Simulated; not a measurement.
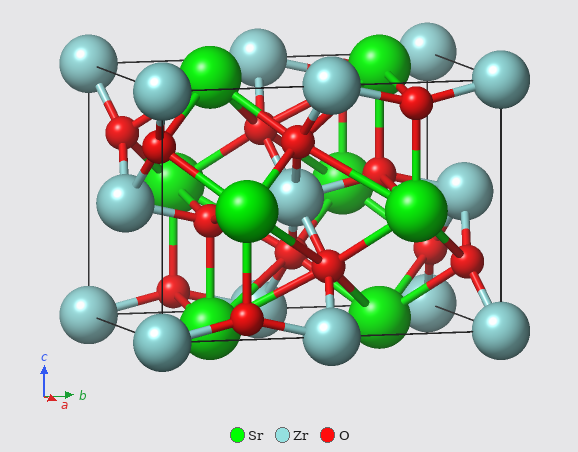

Crystal structure, ball-and-stick style, seen slightly off an axis. The conventional unit cell is outlined; an atom on or near a face, edge or corner is repeated at each equivalent position.

SrZrO$_{3}$, space group Imma (No. 74), a = 5.825 Å, b = 8.181 Å, c = 5.843 Å, α = 90.00°, β = 90.00°, γ = 90.00°. Starting structure: a structure listed in the Materials Project. Earlier steps of the study, as a rule a relaxation of our own, may have changed the cell and positions, so they can lie some per cent off the listed ones. It was run through an electronic-structure code as a DFT input.

This one geometry was computed with an electronic-structure code (DFT, plane waves, PAW) at five levels of theory: PBE, PBE with spin-orbit coupling, HSE06, r2SCAN and PBE0. It was relaxed beforehand with r2SCAN.

> Which level gives the highest pressure at this volume, and what does that say about its equilibrium volume?

Highest: PBE (2.8 GPa) and PBE with spin-orbit coupling (2.8 GPa), which points to the largest equilibrium volume. Lowest, with the smallest volume: HSE06 (-1.3 GPa) and PBE0 (-1.3 GPa). Levels within 0.5 GPa of each other can't be told apart.

> How does the band gap change with the level of theory?

PBE with spin-orbit coupling: a gap of 3.62 eV, indirect; PBE: a gap of 3.62 eV, indirect; r2SCAN: a gap of 4.15 eV, indirect; HSE06: a gap of 5.13 eV, indirect; PBE0: a gap of 5.90 eV, indirect.

> Collect the results in a table.

| level | cutoff (eV) | k-mesh of the run's cell | gap (eV) | pressure (GPa) |
| --- | --- | --- | --- | --- |
| PBE | 420 | 6×6×6 | 3.62 | 2.8 |
| PBE with spin-orbit coupling | 420 | 6×6×6 | 3.62 | 2.8 |
| HSE06 | 420 | 4×4×4 | 5.13 | -1.3 |
| r2SCAN | 500 | 6×6×6 | 4.15 | 0.0 |
| PBE0 | 420 | 4×4×4 | 5.90 | -1.3 |

Gaps are taken on the k-mesh, the band path or extra points of each run.

Timing: 5 timed runs behind this (inputs of 10 atoms) took 8 s to 1.8 min of wall time each (median 48 s), on 4 threads of Arm Neoverse V2. Among them: PBE band structure, 8 s; r2SCAN single point, 13 s; PBE0 single point, 1.8 min; HSE06 single point, 1.8 min. Launch command: `dft run input.yaml --threads 4 --pin off --max-ram 6451MiB --backend cpu --events-out ev --progress --plain --runs-dir out`. This isn't a like-for-like benchmark. The hosts were shared with other jobs. The program was a development build.
